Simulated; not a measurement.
# Single-point calculation of Ga$_{24}$As$_{23}$S (part 1 of 2)

System: Ga$_{24}$As$_{23}$S (defect cell, 48 atoms in the cell).
Method: DFT PBE, scalar-relativistic, plane waves, PAW, spin-polarised.

The structure derives from a Materials Project entry.

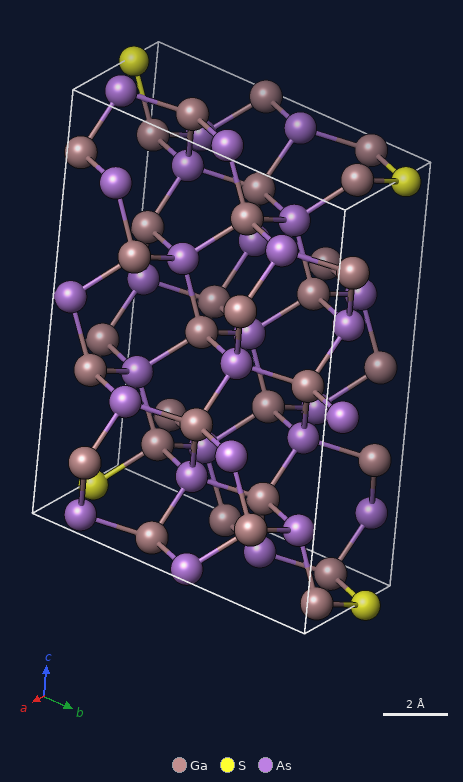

*The structure (ball-and-stick view of the cell of the calculation, seen slightly off an axis). An atom can appear more than once, as a periodic image.*

Input:
```yaml
crystal:
  lattice:
    - [5.990386, -3.458551, 6.586109]
    - [-5.990386, 3.458551, 6.586109]
    - [-5.990386, -10.375652, -6.586108]
  atoms:
    - { symbol: Ga, position: [0.1650186981, 0.8336185401, -0.0003412539] }
    - { symbol: Ga, position: [0.6659434089, 0.3338718157, -0.0002676102] }
    - { symbol: Ga, position: [0.8311516643, 1.0005829075, 0.8332505713] }
    - { symbol: Ga, position: [0.3324662078, 0.4983000273, 0.8323136734] }
    - { symbol: Ga, position: [0.5003589903, 0.1671344888, 0.6666202271] }
    - { symbol: Ga, position: [0.9986571938, 0.6642287901, 0.6654430602] }
    - { symbol: Ga, position: [0.1672730522, 0.3330079021, 0.5000481832] }
    - { symbol: Ga, position: [0.6669391079, 0.8326344405, 0.4996844392] }
    - { symbol: Ga, position: [0.8336750738, 0.5004522285, 0.3331486618] }
    - { symbol: Ga, position: [0.3331244455, 0.9986681261, 0.3341763986] }
    - { symbol: Ga, position: [0.500165567, 0.666052987, 0.1673657096] }
    - { symbol: Ga, position: [0.9977720965, 0.1669964558, 0.1664602717] }
    - { symbol: Ga, position: [0.083737571, 0.4212888862, -0.0001913835] }
    - { symbol: Ga, position: [0.5832697565, 0.9139592902, -0.0002761644] }
    - { symbol: Ga, position: [0.7506049109, 0.5858706556, 0.8342236925] }
    - { symbol: Ga, position: [0.2472801479, 0.0825932158, 0.831798222] }
    - { symbol: Ga, position: [0.4171869676, 0.7503765905, 0.6655078724] }
    - { symbol: Ga, position: [0.9169911289, 0.2487882043, 0.6671373573] }
    - { symbol: Ga, position: [0.0835768654, 0.9170704243, 0.5010445893] }
    - { symbol: Ga, position: [0.5821824461, 0.4157239797, 0.4986799987] }
    - { symbol: Ga, position: [0.751706881, 0.0848547099, 0.3342767669] }
    - { symbol: Ga, position: [0.2496879764, 0.5813243894, 0.3323345987] }
    - { symbol: Ga, position: [0.4155654009, 0.2511613024, 0.168000813] }
    - { symbol: Ga, position: [0.9163211569, 0.75136975, 0.1655358334] }
    - { symbol: S, position: [0.3535795865, 0.020667886, -0.0001116592] }
    - { symbol: As, position: [0.8526507893, 0.5211196583, -0.0001761847] }
    - { symbol: As, position: [0.0205163041, 0.1880263752, 0.8356512526] }
    - { symbol: As, position: [0.5181649964, 0.686914842, 0.8322200208] }
    - { symbol: As, position: [0.68775432, 0.355121428, 0.667041169] }
    - { symbol: As, position: [0.1870257656, 0.851766087, 0.6675092963] }
    - { symbol: As, position: [0.353399732, 0.5198107757, 0.4994442965] }
    - { symbol: As, position: [0.8537181072, 0.0199086749, 0.5001903621] }
    - { symbol: As, position: [0.0207345318, 0.6880013501, 0.332739172] }
    - { symbol: As, position: [0.5194821207, 0.1841542231, 0.3320882053] }
    - { symbol: As, position: [0.6859179586, 0.8547166879, 0.1673399983] }
    - { symbol: As, position: [0.1845737943, 0.3521379658, 0.1638154364] }
    - { symbol: As, position: [0.2732575379, 0.6073428732, -0.0001338944] }
    - { symbol: As, position: [0.7671417685, 0.1032476902, -0.0001716295] }
    - { symbol: As, position: [0.9375730063, 0.7727667872, 0.8327405937] }
    - { symbol: As, position: [0.4360208135, 0.2689336656, 0.8335706362] }
    - { symbol: As, position: [0.6039008379, 0.9377035377, 0.6659691615] }
    - { symbol: As, position: [0.1031263795, 0.4353584378, 0.6662586908] }
    - { symbol: As, position: [0.2701101472, 0.1037668746, 0.5005652533] }
    - { symbol: As, position: [0.7692226677, 0.6027579931, 0.49912329] }
    - { symbol: As, position: [0.9378932984, 0.2717091387, 0.3337679094] }
    - { symbol: As, position: [0.4367636343, 0.769010468, 0.3333619934] }
    - { symbol: As, position: [0.6025398477, 0.4353875673, 0.1660224845] }
    - { symbol: As, position: [0.1048310502, 0.9397858087, 0.166759129] }
magnetization:
  spin_polarized: true
basis:
  ecutwfc: 420
  fft_grid_basis: typed
kpoints:
  mp_grid: { grid: [2, 2, 2] }
hamiltonian:
  xc: pbe
  pseudopotentials: { kind: paw }
scf:
  occupations: { method: gaussian, width: 0.05 }
  n_extra_bands: 18
output:
  forces: true
  stress: false
  eigenvalues: true
  bader: false
  write_density: false
  volumetric_format: npy
  populations: true
  band_densities:
    - { e_range: [-0.25, 0.25] }
    - { e_range: [-1.2, 0.0] }
    - { e_range: [0.0, 1.2] }
  dos:
    e_range: [-30, 8]
    de: 0.02
    method: { smearing: { sigma: 0.03, scheme: gaussian } }
    projected: { site_lists: { As: [As], Ga: [Ga], S: [S] } }
checkpoint:
  read: start.run
  write: ck
  compress: false
  write_wavefunctions: false
  write_every: 100000
```

Hardware: 8 threads of Arm Neoverse V2, 24 GiB of memory available, shared host.

Launched with:
```bash
dft run input.yaml --threads 8 --pin off --max-ram 16384MiB --backend cpu --events-out ev --progress --plain --runs-dir out
```

Output:
```
Warning: checkpoint.read: spin seed differs: saved 817bcf967efe…, current 083a080d8c0e…; the loaded state replaces the seed-built initial guess (but the starting_ns of a DFT+U solve that opens without the state's occupation matrices), so the run may converge into the producing seed's basin, or, where the symmetry group that follows from this deck's starting moments and starting_ns does not hold the saved magnetisation, lose that magnetisation at its first build. Where atoms have moved since the state was saved, this difference can also decide whether moments are moved with them. A self-consistent run of this deck without the state starts from its starting moments and, under a DFT+U term, its starting_ns
scf.n_extra_bands = 18 over 332 filled bands (N_el = 663.0): the run solves 350 bands
Engine: dft, aarch64-unknown-linux-gnu
Pseudopotentials: kind: paw
Pseudopotential: Ga, paw, valence charge 13, recommended cutoff 420 eV (normal), Ga.paw
Pseudopotential: S, paw, valence charge 6, recommended cutoff 420 eV (normal), S.paw
Pseudopotential: As, paw, valence charge 15, recommended cutoff 420 eV (normal), As.paw
Functional definition: PBE
  parameter kappa = 0.804
  parameter beta = 0.06672455060314922
  exchange = pbe_x(kappa = kappa, mu = beta*pi^2/3)
  correlation = pbe_c(beta = beta)
Crystal: 48 atoms, lattice volume = 1091.611 Å³
Basis set: ecut = 420 eV, 21217 PW (Γ), exchange–correlation on 128×128×192 points (8 copies of the dense FFT grid, shifted against one another)
Bands: 350, of which v1, the nominal top of the filled ones, is band 332 counted from 1 (331 counted from 0)
Symmetry: 1 space group operations
Space group: P1 (ITA 1), of the structure as read, at distance tolerance 1.0e-4 Å
k-points: 8
Non-local potential: Ga, projectors of the file, l = 0: 2, l = 1: 2, l = 2: 3, l = 3: 1
Non-local potential: S, projectors of the file, l = 0: 2, l = 1: 2, l = 2: 2
Non-local potential: As, projectors of the file, l = 0: 2, l = 1: 2, l = 2: 3, l = 3: 1
PAW form: soft (Blöchl's): semilocal exchange-correlation on the pseudo side does not see the compensation charge
PAW one-centre angular grid: Ga, 590 points (default); XC on 64 Gauss nodes
PAW one-centre angular grid: S, 110 points (default); XC on 64 Gauss nodes
PAW one-centre angular grid: As, 590 points (default); XC on 64 Gauss nodes
Initial density: read from a saved state, or passed on in memory by an earlier SCF of this step, an earlier step, the calling program or the single point that the run made first
Stability of the state it starts from, as read at its close in the collinear treatment: not read negative (Ritz values of 1 − χ₀K, real part plus size of imaginary part, from 0.94 to 1.0, by its mixing steps under no symmetry); its run was given moments
Initial wavefunctions: pseudopotential atomic-orbital guess
Functional: x = pbe(κ = 0.804, μ = 0.2195149727645171), c = pbe(β = 0.06672455060314922)
iter 1 solved again at ethr=1.24e-7 eV; its pass at ethr=3.10e-3 eV (dr2=8.21e-4 eV) is discarded
SCF iter   1: F=—  HF=-203401.348596 eV  |F-HF|=—  |Δ(HF+E_count)|=         —  Δρ=1.13e-6 (↑1.13e-6 ↓1.09e-6)  dr2=5.29e-8  dr2_m=9.92e-11  M=-0.000 μB ∫|m|=0.000 μB  β_m=0.30  ethr=1.24e-7  ⟨swp⟩=3.0  Hψ=37980  notcnv=0
eigensolver tolerance schedule: the retry pair's looser diagonalisation over-reported the residual by 15511.87 of it (diagonalisation noise at 1.63 of the residual, at the tolerance the schedule requests for it); recorded, not acted on — ethr = c·dr2/N_el stays at c = 1.0e-1
preconditioner: auto → Resta (q_TF=auto, 2.511 Å⁻¹)  ε∞=4.4  [insulator: Δε(μ)=0.053 eV  Ē_g=12.670 eV  σ=0.050 eV  W_gap=0.51  n_scr=300 (ndim 8)  ℏωp=23.4 eV  f_vac=0.075  D(μ)=7.54/eV (n_scr^D=32)  ε∞_Penn≈4.4]
spin=Collinear: Resta preconditioning applied to the charge; magnetization (m = ρ↑ − ρ↓) channel mixes plain (no charge-response kernel on spin).
SCF iter   2: F=—  HF=-203401.348963 eV  |F-HF|=—  |Δ(HF+E_count)|=   3.67e-4  Δρ=8.24e-7 (↑8.24e-7 ↓8.04e-7)  dr2=3.23e-8  dr2_m=6.05e-11  M=-0.000 μB ∫|m|=0.000 μB  β_m=0.44  ethr=7.98e-12  ⟨swp⟩=5.9  Hψ=23638  notcnv=0
SCF iter   3: F=-203401.348963 eV  HF=-203401.348963 eV  |F-HF|=2.99e-8  |Δ(HF+E_count)|=   3.59e-8  Δρ=4.58e-7 (↑4.58e-7 ↓4.53e-7)  dr2=1.42e-8  dr2_m=2.12e-11  M=-0.000 μB ∫|m|=0.000 μB  ethr=4.87e-12  ⟨swp⟩=1.0  Hψ=16568  notcnv=0
SCF 1 converged in 3 iterations: F = -203401.348963 eV  dr2 = 1.42e-8
  greatest PAW one-centre occupation: 0.999 electrons in one spin orbital (limit 2), on the As atom at site 39 (counted from 0), in its partial waves of l = 2
NSCF: frozen V_eff on 8 k-points
SCF converged after 3 iterations
Magnetization: -0.0000 μB (331.5000 up, 331.5000 down)
Absolute magnetization: 0.0000 μB (∫|ρ↑−ρ↓|, with the PAW one-centre terms)
Spin contamination: 0.0000 ħ² per cell (⟨S²⟩ above its minimum at these occupations)
Per-site moments (μB) at R_I (Å): [(-1.8396290478974942e-7, 1.0070819173891161), (-8.775331460935912e-8, 1.008998818327743), (-2.7175555272177016e-8, 1.0073790780728902), (-2.366416524431649e-8, 1.0082138204892994), (-4.129919709414201e-8, 1.0091649733827814), (-6.178339196216268e-8, 1.0098854088543483), (-1.5054850867964945e-8, 1.0083145430180733), (-1.5414484993345313e-8, 1.008637574190206), (-4.156904666400303e-8, 1.0090476281250045), (-6.131149194374125e-8, 1.010007294747131), (-2.2602907975702345e-8, 1.0081237446946387), (-2.7937606181926417e-8, 1.007440868941786), (-1.2843235619535596e-7, 1.0093153108707382), (-1.8894890970265774e-7, 1.0066999085430026), (-3.487853999640263e-8, 1.0088593642685353), (-1.285340698899847e-7, 1.0072063112922112), (-1.0458775207090239e-7, 1.0105773996855747), (-3.8286974143083574e-8, 1.0098096733161908), (-2.6207687021923193e-8, 1.009281529866728), (-2.5257181748888713e-8, 1.0090931845798898), (-1.0399925686662844e-7, 1.0104814883594853), (-3.792691273135873e-8, 1.0096898591519845), (-1.3133072986125423e-7, 1.0072187243041555), (-3.38351929060868e-8, 1.008925254966199), (-1.9016212226797213e-6, 1.0164837438064116), (6.968788953110972e-9, 1.0088593642685353), (1.772720466199435e-7, 1.0072063112922112), (1.833244465123073e-7, 1.0067039513497011), (8.445385287483063e-8, 1.0139478117890839), (1.30895364776902e-7, 1.0073508047772546), (2.4927455501569102e-8, 1.0090931845798898), (2.4698695426827615e-8, 1.009281529866728), (8.367262096240518e-8, 1.0139994702559656), (1.3021805907628692e-7, 1.007391261660669), (1.8262910320320608e-7, 1.0066999085430026), (1.767473353635154e-7, 1.0072187243041555), (1.1856819534747003e-7, 1.0070819173891161), (1.4436329745757866e-7, 1.0100657267190236), (1.5704879564369537e-7, 1.0075649270178737), (1.6249414339008812e-7, 1.0090586969441147), (2.2520536293132926e-9, 1.0073790780728902), (9.615494994901278e-9, 1.0082138204892994), (4.2140537698947065e-8, 1.0083145430180733), (4.3556685129979733e-8, 1.008637574190206), (2.47141551168852e-9, 1.007440868941786), (9.345359919139963e-9, 1.0081237446946387), (1.6212141620657874e-7, 1.008998818327743), (1.5705580114718293e-7, 1.0077514864532198)]
Free energy (F): -203401.348963 eV
Harris-Foulkes:  -203401.348963 eV  (|F-HF|=2.99e-8)
Internal energy: -203401.339544 eV  (E = F + TS)
E sigma→0 (E₀):  -203401.344254 eV
Entropy (-TS):   -0.009419 eV (-0.196 meV/atom)
Fermi energy:    9.289732 eV
--- Per-component energies (eV) ---
  E_band       = -7324.390653
  E_kinetic    = 5265.265179
  E_local      = -93373.439096  (includes V_loc(G=0)·N_el)
  E_nonlocal   = -5200.808490
  E_hartree    = 46916.107746
  E_xc         = -3579.667444
  E_vxc        = -3305.620747  (∫ρ·V_xc dr)
  E_paw        = -90545.016158  (= ΣΔE_a)
  E_vpaw       = -4542.002056  (= ΣTr[D̂ρ^β])
  E_aug_tail   = -0.002877  (compensation charges beyond the density's cutoff)
  E_ewald      = -62883.778405
  E_smearing   = -0.009419  (= −TS)
  E_closure    = 0.000000  (closes the sum)
  Σ components = -203401.348963   (vs F -203401.348963, Δ=0.00e0)
--- Forces (eV/Å), atoms counted from 1 ---
  atom   1  Ga    -0.00398573    -0.00432847    -0.01215773
  atom   2  Ga     0.00003333     0.00031510    -0.00190715
  atom   3  Ga    -0.00457976    -0.00426721     0.00470300
  atom   4  Ga     0.00036671     0.00649156     0.00277624
  atom   5  Ga    -0.00094676     0.00137184     0.00758982
  atom   6  Ga     0.00347120    -0.00094286    -0.00539738
  atom   7  Ga    -0.00457240    -0.00064167    -0.00039325
  atom   8  Ga     0.00489192     0.00423670    -0.00142904
  atom   9  Ga    -0.00316998     0.00440790     0.00872137
  atom  10  Ga     0.00092676     0.00147680    -0.00113357
  atom  11  Ga    -0.00254521    -0.00487353     0.00652618
  atom  12  Ga    -0.00094363     0.01144262     0.00957780
  atom  13  Ga     0.00440305     0.00726796    -0.00243365
  atom  14  Ga     0.00470816    -0.00506204    -0.00371070
  atom  15  Ga     0.00162857     0.00031138    -0.01115516
  atom  16  Ga    -0.00229017     0.00583115     0.00583815
  atom  17  Ga    -0.00258589     0.00622482     0.00294348
  atom  18  Ga     0.00545996     0.00049399    -0.00856831
  atom  19  Ga    -0.00542179     0.00445271     0.00247956
  atom  20  Ga    -0.00147656     0.00244259     0.00131346
  atom  21  Ga     0.00275067     0.00265592    -0.00249612
  atom  22  Ga    -0.00339954    -0.00312195     0.00003835
  atom  23  Ga    -0.00064461     0.00058306    -0.00213232
  atom  24  Ga    -0.00333126     0.00601783     0.00263674
  atom  25  S     -0.00307803     0.00267482     0.01748984
  atom  26  As     0.00115268    -0.00042559     0.01042839
  atom  27  As    -0.00885818    -0.00454915    -0.00265997
  atom  28  As     0.00044139    -0.00542525    -0.00071800
  atom  29  As    -0.00255635    -0.00202508     0.00258928
  atom  30  As     0.00545874    -0.00702742     0.00272626
  atom  31  As     0.00275227    -0.00036772    -0.00180187
  atom  32  As    -0.00180132     0.00066839     0.00717193
  atom  33  As    -0.00011789     0.00150400    -0.00065229
  atom  34  As     0.00165570    -0.00223210    -0.00334237
  atom  35  As     0.00036578    -0.00468063    -0.00405524
  atom  36  As     0.00027481    -0.00436891    -0.01108378
  atom  37  As     0.00955182    -0.00270953     0.00124682
  atom  38  As     0.00009212    -0.00219956     0.00132040
  atom  39  As    -0.00295773     0.00012944     0.01279541
  atom  40  As     0.00046127    -0.00678084    -0.00365096
  atom  41  As    -0.00028361     0.00206077    -0.00190190
  atom  42  As     0.00283284    -0.00225969     0.00049813
  atom  43  As     0.00187932    -0.00271651    -0.00999413
  atom  44  As    -0.00149982     0.00732785     0.00100159
  atom  45  As     0.00302138    -0.00320448    -0.00192624
  atom  46  As     0.00432720    -0.00536143    -0.00844910
  atom  47  As    -0.00037957     0.00071971    -0.00465651
  atom  48  As    -0.00148135    -0.00153757    -0.00459853
  max |Σ_I F_I| component: 6.90e-6 eV/Å
--- Band table (eV; the first three rows and the last of 16) ---
```

The run behind this (48 atoms in its input, 3 SCF iterations) took 7.4 min on 8 threads of Arm Neoverse V2. The machine was shared with other jobs. The program was a development build.
